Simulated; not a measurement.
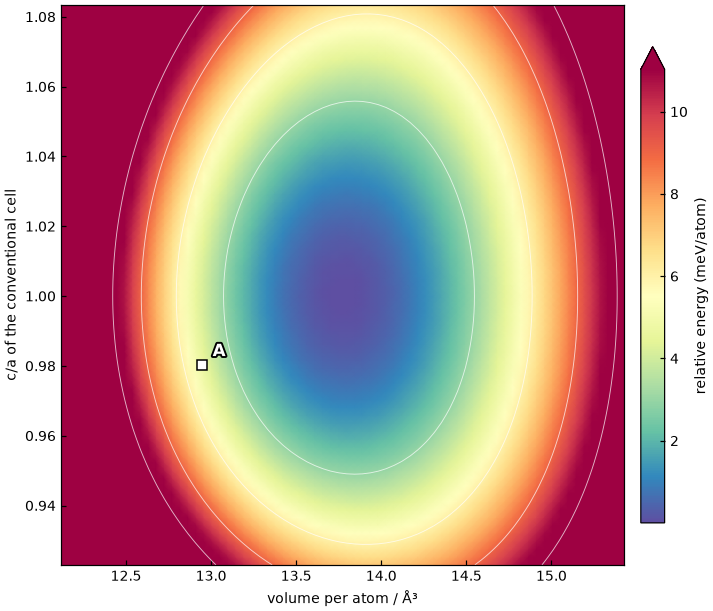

NaH (Fm-3m, No. 225; 2 atoms in the cell). The energy is mapped over volume and the cell's shape. First axis: volume per atom. Second axis: c/a of the conventional cell. Nothing is relaxed (symmetry fixes all fractional coordinates). The scan uses a 9 × 9 grid. Points are written as (first, second). Energies: meV/atom, counted from the lowest grid point. The calculation used DFT r2SCAN, scalar-relativistic, plane waves, PAW. Settings: cutoff 520 eV, k-mesh 10×10×10, fermi-dirac smearing 0.2 eV, no spin polarisation.

Drawn: a smooth colour map with a few white contour lines, one colour for all values above the top of the scale, the point A. Between grid points the surface is interpolated.

**Is A at rest? If not, where is it pushed?**

A, at (12.95 Å³, 0.980), is not a stationary point. The computed force is 11 meV/atom for each Å³ towards larger values of volume per atom and 54 meV/atom for each unit towards larger values of c/a of the conventional cell.

Timing: the run behind this (2 atoms in its input) needed 4.1 min (wall time) on one thread of Arm Neoverse V2. Command: `dft run input.yaml --threads 1 --pin off --max-ram 2048MiB --backend cpu --events-out ev --progress --plain --runs-dir out`. The host was shared, and the program was a development build.
